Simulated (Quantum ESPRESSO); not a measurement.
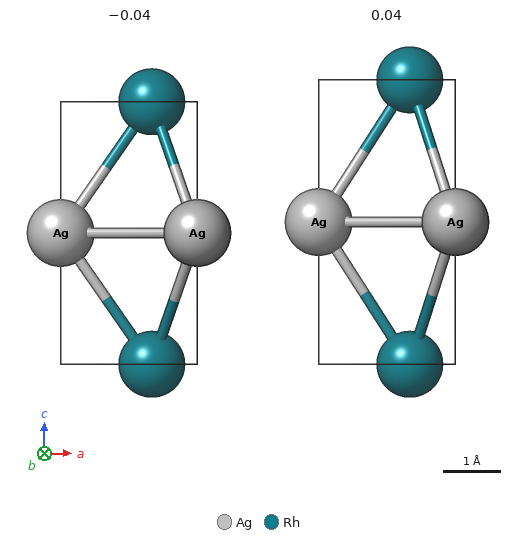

A crystal of AgRh (set up in P-6m2), held at several strains, with the atoms relaxed (per unit of the tabulated number the cell is strained by 1.0 along c). The picture shows the first and the last member. Style: ball-and-stick. Shown: the cell of the calculation, along the b axis.

Computed with Quantum ESPRESSO 7.5: PBEsol, GBRV 1.5 PBEsol. Set-up: plane-wave cutoff 761.9 eV; k-point mesh 9 × 9 × 5; occupations fermi-dirac; smearing width 0.05 eV; no spin polarisation.

```json
{"strain": "−0.04", "energy (meV/atom)": "−20.10"}
{"strain": "−0.02", "energy (meV/atom)": "?"}
{"strain": "−0.01", "energy (meV/atom)": "−8.70"}
{"strain": "0", "energy (meV/atom)": "0.00"}
{"strain": "0.01", "energy (meV/atom)": "10.79"}
{"strain": "0.02", "energy (meV/atom)": "23.47"}
{"strain": "0.04", "energy (meV/atom)": "53.83"}
```

**Estimate the missing row from the others, and compare with the calculation.**

A parabola through three neighbouring rows (−0.04, −0.01, 0) gives, with Lagrange weights, (0.1667)(−20.10) + (1.3333)(−8.70) + (−0.5000)(0.00) = −14.95 meV/atom. The calculation gives −15.09 meV/atom. The estimate is 0.14 meV/atom too high. The lowest tabulated energy lies at −0.04, so the unstrained cell isn't a minimum along this strain at this level. From the first member to the last: Ag–Rh 2.811 → 2.971 Å.

The whole series:

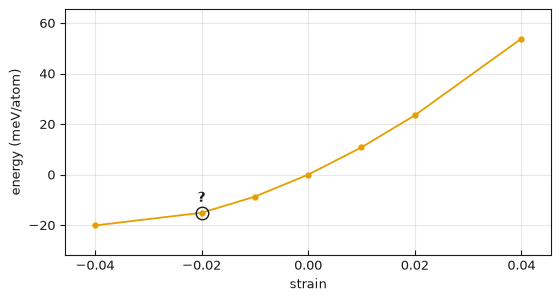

Whether another phase lies lower wasn't checked.

Timing: 7 timed runs behind this (PBEsol relaxation; inputs of 2 atoms) took 19 to 21 s of wall time each (median 20 s), on 2 MPI ranks of AMD EPYC 7R43 (Zen 3). Launch command: `OMP_NUM_THREADS=1 mpirun -n 2 pw.x -nk 2 -in pw.in > pw.out`. The hosts were shared with other jobs, which can slow a run.
